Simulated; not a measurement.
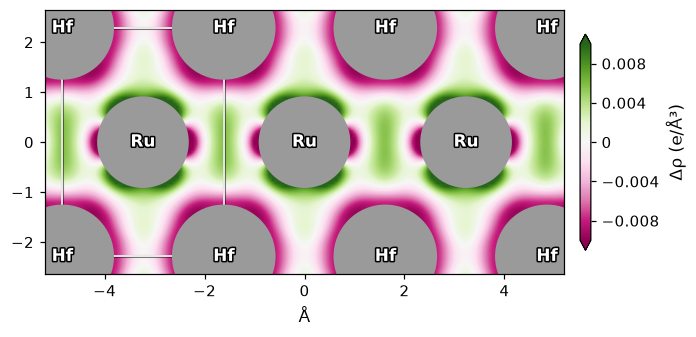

HfRu: difference of two self-consistent densities at the same geometry, ρ(r2SCAN) − ρ(PBE), on the (101̄) plane of the conventional cell. Grey discs cover the cores, where the PAW densities can't be compared. Cores are masked to 1.0 Å (Hf) and 0.9 Å (Ru).

Space group Pm-3m.

Both runs: unnamed code, scalar-relativistic, plane waves and PAW, same cutoff, k-points and PAW files (made with PBE).

**What differs between the two levels of theory?**

Against PBE, and outside the masked cores, the largest gain lies at the edge of the masked core of Ru, and the largest loss lies at the edge of the masked core of Ru.
- Bader charges are Hf +1.43 and Ru −1.43 e with PBE and Hf +1.57 and Ru −1.57 e with r2SCAN. Among metals such charges hang on how the charge between the atoms is shared out.
- At this volume the pressure is 3 GPa with PBE and −1 GPa with r2SCAN.

Of two timed runs behind this (inputs of 2 atoms), the shorter took 20 s of wall time and the longer 24 s, on one thread of Arm Neoverse N1. The hosts were shared, and the program was a development build.
